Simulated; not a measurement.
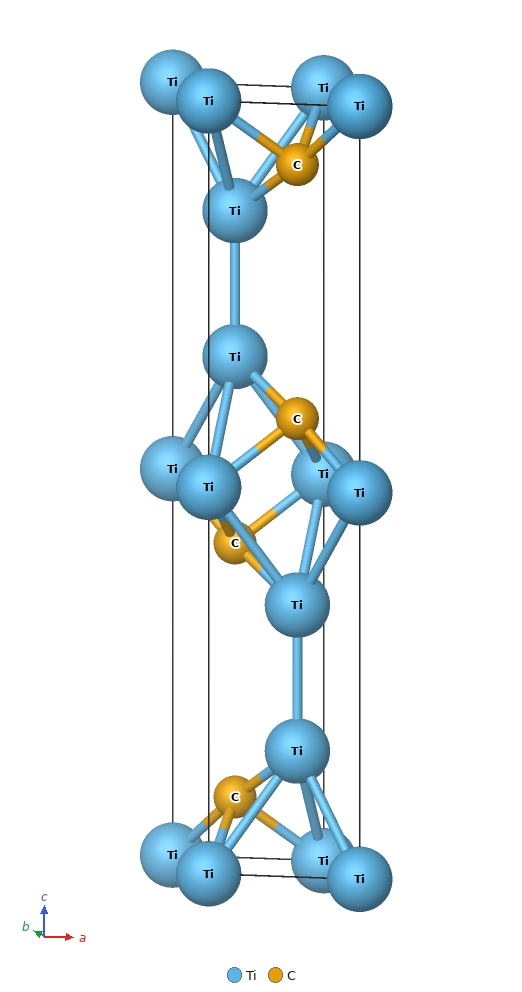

View slightly off an axis, drawn as a ball-and-stick model. Lines trace the edges of the conventional unit cell. Cell: a = 3.07 Å, b = 3.07 Å, c = 15.15 Å, α = 90.00°, β = 90.00°, γ = 120.00°.

It goes back to a structure listed in the Materials Project. Earlier steps of the study, as a rule a relaxation of our own, may have changed the cell and positions, so they can lie some per cent off the listed ones. An electronic-structure calculation with the program was run on it.

Give a description of the structure.

The solid is Ti$_{3}$C$_{2}$. Its lattice is primitive hexagonal, its space group P6_3/mmc (No. 194). Cell content 6 Ti, 4 C; Z = 2. The numbers of neighbours within bonding distance are Ti 7 to 12 (mean 8.7) and C 6. Not all metal-metal contacts are counted.

Computational set-up: DFT PBE, scalar-relativistic, plane waves, PAW, a 420 eV plane-wave basis, k-point mesh 12×12×4, Gaussian smearing of 0.1 eV, no spin polarisation.

Does it come out as a metal, or with a gap?

A metal: bands cross the Fermi level.

What net charge does each kind of atom have (Bader)?

Ti +1.09 to +1.64 e; C -1.91 e.

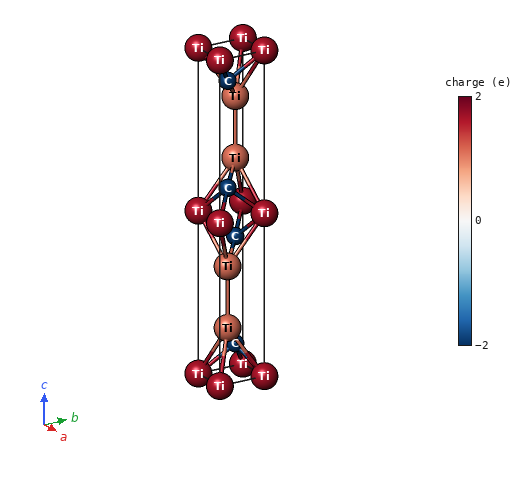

The atoms coloured by those charges. The run's cell of 10 atoms is drawn.

Is this an equilibrium geometry for the method given?

Yes. All forces vanish to within 0.01 eV/Å. The pressure is 0.0 GPa, close to zero.

Time and hardware: the PBE single point behind this (10 atoms in its input) took 96 s on one thread of AMD EPYC 9R45 (Zen 5), with a peak memory of 0.9 GiB. The command was `dft run input.yaml --threads 1 --pin off --max-ram 2560MiB --backend cpu --events-out ev --progress --plain --runs-dir out`. The host was shared with other jobs. The program was a development build.
